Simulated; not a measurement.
# CdCu2GeSe4 (I-42m): further runs, part 2 of 2

Earlier steps stand in the parts before.

## (3) Band structure, LDA

Contents of input.yaml:

```yaml
crystal:
  lattice:
    - [-2.8741, 2.8741, 5.52665]
    - [2.8741, -2.8741, 5.52665]
    - [2.8741, 2.8741, -5.52665]
  atoms:
    - { symbol: Cd, position: [0.0, 0.0, 0.0] }
    - { symbol: Se, position: [0.1368, 0.5958, 0.0] }
    - { symbol: Se, position: [0.8632, 0.8632, 0.459] }
    - { symbol: Se, position: [0.5958, 0.1368, 0.0] }
    - { symbol: Se, position: [0.4042, 0.4042, 0.541] }
    - { symbol: Ge, position: [0.5, 0.5, 0.0] }
    - { symbol: Cu, position: [0.75, 0.25, 0.5] }
    - { symbol: Cu, position: [0.25, 0.75, 0.5] }
kpoints:
  mp_grid: { grid: [7, 7, 7] }
  band_path:
    path:
      - [0.0, 0.0, 0.0]
      - [0.0, 0.0, 0.5]
      - [-0.1352227706, 0.1352227706, 0.5]
      - [-0.3176113853, 0.3176113853, 0.3176113853]
      - [0.0, 0.0, 0.0]
      - [0.5, 0.5, -0.5]
      - [0.3176113853, 0.6823886147, -0.3176113853]
      - [0.0, 0.5, 0.0]
    npoints: 8
scf:
  occupations: { method: fermi_dirac, width: 0.05 }
hamiltonian:
  xc: lda
  pseudopotentials: { kind: all_electron, lapw: { basis_error: 0.002 } }
output:
  forces: true
  stress: true
  eigenvalues: true
```

Potentials or basis: all-electron LAPW, scalar-relativistic.

Launch:

```bash
dft run input.yaml --threads 4 --pin off --max-ram 12288MiB --backend cpu --events-out ev --progress --plain --runs-dir out
```

Log:

```text
Warning: RAYON_NUM_THREADS=4 ignored (pool sized by the plan → 4); use --threads N
LAPW: plane waves up to 8.961 Å⁻¹, error target 2.0e-3 eV per atom; small_component_spin mean_spin; Cu in spheres of 1.234 Å, 19 of its electrons in bands, Dirac shells []; Ge in spheres of 1.203 Å, 22 of its electrons in bands, Dirac shells []; Se in spheres of 1.177 Å, 24 of its electrons in bands, Dirac shells []; Cd in spheres of 1.261 Å, 30 of its electrons in bands, Dirac shells [] (how accurate: hamiltonian.pseudopotentials.lapw.basis_error, Limitations)
Engine: dft, x86_64-unknown-linux-gnu
Pseudopotentials: kind: all_electron
Pseudopotential: Cd, LAPW, valence charge 30, lapw/all_electron/scalar/gaussian/Cd, Koelling and Harmon's equation, gaussian nucleus
Pseudopotential: Se, LAPW, valence charge 24, lapw/all_electron/scalar/gaussian/Se, Koelling and Harmon's equation, gaussian nucleus
Pseudopotential: Ge, LAPW, valence charge 22, lapw/all_electron/scalar/gaussian/Ge, Koelling and Harmon's equation, gaussian nucleus
Pseudopotential: Cu, LAPW, valence charge 19, lapw/all_electron/scalar/gaussian/Cu, Koelling and Harmon's equation, gaussian nucleus
Functional definition: SPW92
  exchange = slater_x
  correlation = pw_c
Crystal: 8 atoms, lattice volume = 182.610 Å³
Basis set: ecut = 305.9550751468783 eV, 2195 PW (Γ), FFT grids on a1+a3, a2+a3, a3, exchange–correlation at level 2
Bands: 112, of which v1, the nominal top of the filled ones, is band 93 counted from 1 (92 counted from 0)
Symmetry: 8 space group operations
Space group: I-42m (ITA 121), of the structure as read, at distance tolerance 5.7e-5 Å
k-points: 40 of 343 (time reversal used)
Non-local potential: Cd, projectors of the file, none
[... 35 lines left out ...]
  E_smearing   = -0.001256  (= −TS)
  E_closure    = 0.000000  (closes the sum)
  E_atoms      = -563193.024682  (free atoms, spherical and without spin; not in F)
  Σ components = -563228.223892   (vs F -563228.223892, Δ=0.00e0)
  Basis errors (estimates in eV, not in F): energy 8.3e-4 per atom: plane waves 7.4e-4 (4.4e-4 summed), levels above the bands 8.9e-85, relativity 4.8e-9, radial functions 8.6e-5, core shells 1.2e-7; eigenvalues (radial functions only) 3.7e-6; not estimated: angular momenta, meshes, grids; target (lapw.basis_error) 2.0e-3; muffin-tin radii Cu 1.234 Å, Ge 1.203 Å, Se 1.177 Å, Cd 1.261 Å
--- Forces (eV/Å), atoms counted from 1 ---
  atom   1  Cd     0.00000000    -0.00000000    -0.00000000
  atom   2  Se     0.22460079    -0.22460079    -0.39440313
  atom   3  Se     0.22460079     0.22460079     0.39440313
  atom   4  Se    -0.22460079     0.22460079    -0.39440313
  atom   5  Se    -0.22460079    -0.22460079     0.39440313
  atom   6  Ge     0.00000000     0.00000000    -0.00000000
  atom   7  Cu     0.00000000    -0.00000000     0.00000000
  atom   8  Cu    -0.00000000     0.00000000     0.00000000
  max |Σ_I F_I| component: 6.94e-18 eV/Å
--- Stress (GPa, compression-positive) ---
       -2.681036       0.000000      -0.000000
        0.000000      -2.681036      -0.000000
       -0.000000      -0.000000      -2.179284
  P = ⅓ Tr σ = -2.5138 GPa (-25.138 kbar)
--- Band table (eV; the first three rows and the last of 40) ---
  k-point 0: bands = ["-380.8765", "-380.8675", "-380.8675", "-380.8513", "-380.8493", "-197.9353", "-197.9353", "-197.9353", "-197.9353", "-154.3107", "-138.0548", "-138.0548", "-138.0548", "-138.0548", "-137.9450", "-137.9450", "-137.9450", "-137.9450", "-137.9159", "-137.9159", "-137.9159", "-137.9159", "-101.9594", "-101.9594", "-101.9583", "-101.6502", "-101.6502", "-92.9983", "-59.5162", "-59.5162", "-59.5161", "-59.5161", "-59.4514", "-59.4513", "-54.1820", "-54.1428", "-54.1428", "-38.7966", "-38.7966", "-38.7963", "-38.7963", "-38.7694", "-38.7694", "-38.7690", "-38.7690", "-38.7483", "-38.7482", "-38.7482", "-38.7482", "-38.6626", "-38.6626", "-38.6625", "-38.6625", "-38.6623", "-38.6622", "-38.6620", "-38.6620", "-16.2375", "-16.2375", "-16.2276", "-16.2047", "-16.1993", "-5.3663", "-3.9241", "-3.9065", "-3.9065", "0.3010", "0.7458", "0.7679", "0.7679", "0.8086", "0.9179", "4.1563", "4.2293", "4.4771", "4.7817", "4.7817", "5.4929", "5.8859", "5.8859", "6.0461", "6.6694", "6.6694", "7.2183", "7.2636", "7.2945", "7.2945", "7.3219", "7.5546", "7.6219", "9.0874", "9.2960", "9.3057", "9.3057", "11.0259", "12.1044", "12.2478", "12.7942", "12.7942", "13.8945", "14.1121", "14.1121", "15.7726", "16.2126", "16.2126", "16.4097", "16.4959", "18.5256", "18.6077", "19.0805", "19.1458", "19.6153"]
  k-point 1: bands = ["-380.8765", "-380.8675", "-380.8675", "-380.8513", "-380.8493", "-197.9353", "-197.9353", "-197.9353", "-197.9353", "-154.3107", "-138.0548", "-138.0548", "-138.0548", "-138.0548", "-137.9450", "-137.9450", "-137.9450", "-137.9450", "-137.9159", "-137.9159", "-137.9159", "-137.9159", "-101.9594", "-101.9594", "-101.9583", "-101.6502", "-101.6502", "-92.9983", "-59.5162", "-59.5162", "-59.5161", "-59.5161", "-59.4514", "-59.4513", "-54.1820", "-54.1428", "-54.1428", "-38.7966", "-38.7965", "-38.7963", "-38.7963", "-38.7694", "-38.7694", "-38.7691", "-38.7691", "-38.7483", "-38.7482", "-38.7482", "-38.7481", "-38.6626", "-38.6626", "-38.6626", "-38.6625", "-38.6623", "-38.6622", "-38.6621", "-38.6621", "-16.2375", "-16.2375", "-16.2277", "-16.2047", "-16.1993", "-5.2907", "-3.9881", "-3.9486", "-3.9176", "0.2844", "0.7377", "0.7646", "0.7668", "0.8158", "1.0048", "4.0326", "4.1461", "4.4709", "4.8206", "5.1059", "5.5457", "5.7190", "5.9115", "6.0672", "6.2435", "6.5820", "7.2553", "7.2556", "7.3203", "7.3816", "7.5004", "7.6344", "7.9054", "8.3365", "8.9640", "9.2451", "10.0899", "11.4538", "11.8934", "12.7063", "12.7198", "12.9751", "14.1441", "14.2080", "14.2918", "15.0981", "16.0425", "16.0879", "16.9372", "17.5434", "17.5741", "18.2178", "18.2568", "18.8438", "18.9686"]
  k-point 2: bands = ["-380.8765", "-380.8675", "-380.8675", "-380.8513", "-380.8493", "-197.9353", "-197.9353", "-197.9353", "-197.9353", "-154.3107", "-138.0548", "-138.0548", "-138.0548", "-138.0548", "-137.9450", "-137.9450", "-137.9450", "-137.9450", "-137.9159", "-137.9159", "-137.9159", "-137.9159", "-101.9594", "-101.9594", "-101.9583", "-101.6502", "-101.6502", "-92.9983", "-59.5162", "-59.5161", "-59.5161", "-59.5161", "-59.4514", "-59.4513", "-54.1820", "-54.1428", "-54.1428", "-38.7966", "-38.7965", "-38.7963", "-38.7963", "-38.7694", "-38.7694", "-38.7691", "-38.7691", "-38.7483", "-38.7483", "-38.7483", "-38.7481", "-38.6626", "-38.6626", "-38.6625", "-38.6625", "-38.6622", "-38.6622", "-38.6621", "-38.6621", "-16.2375", "-16.2375", "-16.2277", "-16.2047", "-16.1993", "-5.1027", "-4.1142", "-4.0398", "-3.9659", "0.3155", "0.7554", "0.7610", "0.7704", "0.8283", "1.0460", "3.7350", "3.8097", "4.5319", "5.1633", "5.2420", "5.5354", "5.6841", "5.9349", "6.0093", "6.3808", "6.4649", "7.2130", "7.2616", "7.4159", "7.4842", "7.7061", "7.8462", "7.9934", "8.2991", "8.4952", "9.0607", "10.4294", "11.4975", "12.3610", "12.3754", "13.0073", "13.5377", "14.2445", "14.5381", "14.5685", "15.0858", "15.4565", "16.1039", "16.5513", "17.3835", "17.4355", "17.7431", "17.8734", "17.9576", "18.0979"]
  k-point 39: bands = ["-380.8765", "-380.8675", "-380.8675", "-380.8513", "-380.8493", "-197.9353", "-197.9353", "-197.9353", "-197.9353", "-154.3107", "-138.0548", "-138.0548", "-138.0548", "-138.0548", "-137.9450", "-137.9450", "-137.9450", "-137.9450", "-137.9159", "-137.9159", "-137.9159", "-137.9159", "-101.9594", "-101.9594", "-101.9583", "-101.6502", "-101.6502", "-92.9983", "-59.5162", "-59.5162", "-59.5161", "-59.5161", "-59.4514", "-59.4513", "-54.1820", "-54.1428", "-54.1428", "-38.7968", "-38.7963", "-38.7963", "-38.7963", "-38.7695", "-38.7693", "-38.7691", "-38.7690", "-38.7484", "-38.7482", "-38.7482", "-38.7481", "-38.6627", "-38.6626", "-38.6625", "-38.6625", "-38.6623", "-38.6623", "-38.6621", "-38.6621", "-16.2375", "-16.2375", "-16.2277", "-16.2047", "-16.1993", "-4.9589", "-4.4769", "-3.9631", "-3.9140", "0.4565", "0.6874", "0.7480", "0.7739", "0.8015", "1.0669", "4.1585", "4.2328", "4.5119", "4.9786", "5.0408", "5.7835", "5.8254", "5.9065", "6.0033", "6.8387", "6.8681", "6.9166", "7.2287", "7.2995", "7.4689", "7.5544", "7.5586", "7.9519", "7.9551", "8.4215", "8.6589", "10.7693", "11.3849", "11.5152", "11.7527", "11.8067", "13.2502", "13.5336", "13.6237", "14.7455", "15.0767", "15.8433", "16.5952", "17.2313", "17.4130", "18.1250", "18.1351", "18.6031", "18.8690", "19.4781"]
```

Run time: 2.7 min. Hardware: 4 threads of Intel Xeon Platinum 8259CL at 2.50GHz (Skylake/Cascade Lake), shared host; peak memory 1.8 GiB.

What came out:

| Property | Result |
| --- | --- |
| Free energy | -563228.2239 eV |
| Pressure | -2.5 GPa |
| Largest force | 0.506 eV/Å |
| Band gap along the path | none (metal or under the smearing width) |

Forces in eV/Å, atoms in the order of the input:
```
Cd   0.000  0.000  0.000
Se   0.225 -0.225 -0.394
Se   0.225  0.225  0.394
Se  -0.225  0.225 -0.394
Se  -0.225 -0.225  0.394
Ge   0.000  0.000  0.000
Cu   0.000  0.000  0.000
Cu   0.000  0.000  0.000
```

Stress tensor (GPa, compression positive):
```
-2.68  0.00  0.00
 0.00 -2.68  0.00
 0.00  0.00 -2.18
```

Levels at the corners of the path, in eV from the Fermi level:
| point | band 91 | band 92 | band 93 | band 94 | band 95 | band 96 |
| --- | --- | --- | --- | --- | --- | --- |
| Γ | -0.31 | -0.10 | -0.09 | -0.09 | 1.63 | 2.71 |
| X | -0.67 | -0.47 | -0.42 | 0.31 | 1.80 | 2.11 |
| Y | -0.96 | -0.74 | -0.55 | 0.73 | 2.22 | 2.32 |
| S | -1.42 | -1.00 | -0.58 | 1.43 | 2.20 | 2.82 |
| Γ | -0.31 | -0.10 | -0.09 | -0.09 | 1.63 | 2.71 |
| Z | -1.38 | -0.85 | -0.85 | 1.33 | 1.93 | 1.93 |
| S1 | -1.42 | -1.00 | -0.58 | 1.43 | 2.20 | 2.82 |
| N | -1.17 | -0.94 | -0.85 | 1.46 | 2.74 | 2.90 |

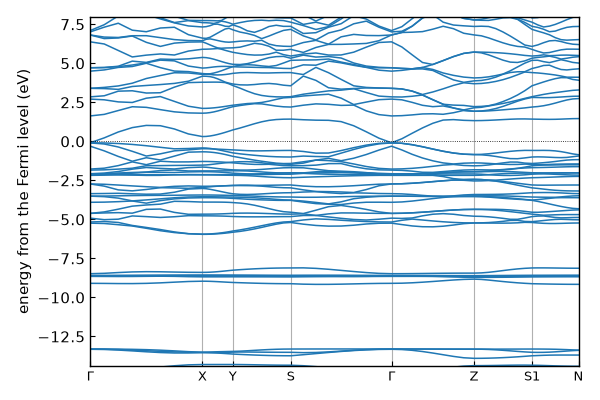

Bands along the path. Deeper bands lie below the picture.

Caveat: the run has no spin polarisation, which matters if the crystal is magnetic.

## (4) Comparison with measurements

Step 2. Measured gap of CdCu2GeSe4: 1.2 eV (direct; 300 K; “Specific features of band structure and optical anisotropy of Cu2CdGeSe4 quaternary compounds”, 2013, arxiv:1311.6753). This calculation gives 0.00 eV (-1.20 eV). So large a miss can be the level of theory's own, or it may mean another phase, state or a wrong row. Spin-orbit coupling on Cd, Ge, Se is left out. The value is that of PBEsol, without temperature or zero-point motion. Semilocal functionals fall short of measured gaps as a rule.

Step 3. Measured gap of CdCu2GeSe4: 1.2 eV (direct; 300 K; “Specific features of band structure and optical anisotropy of Cu2CdGeSe4 quaternary compounds”, 2013, arxiv:1311.6753). This calculation gives 0.00 eV (-1.20 eV). So large a miss can be the level of theory's own, or it may mean another phase, state or a wrong row. Spin-orbit coupling on Cd, Ge, Se is left out. The value is that of LDA, without temperature or zero-point motion. Semilocal functionals fall short of measured gaps as a rule.
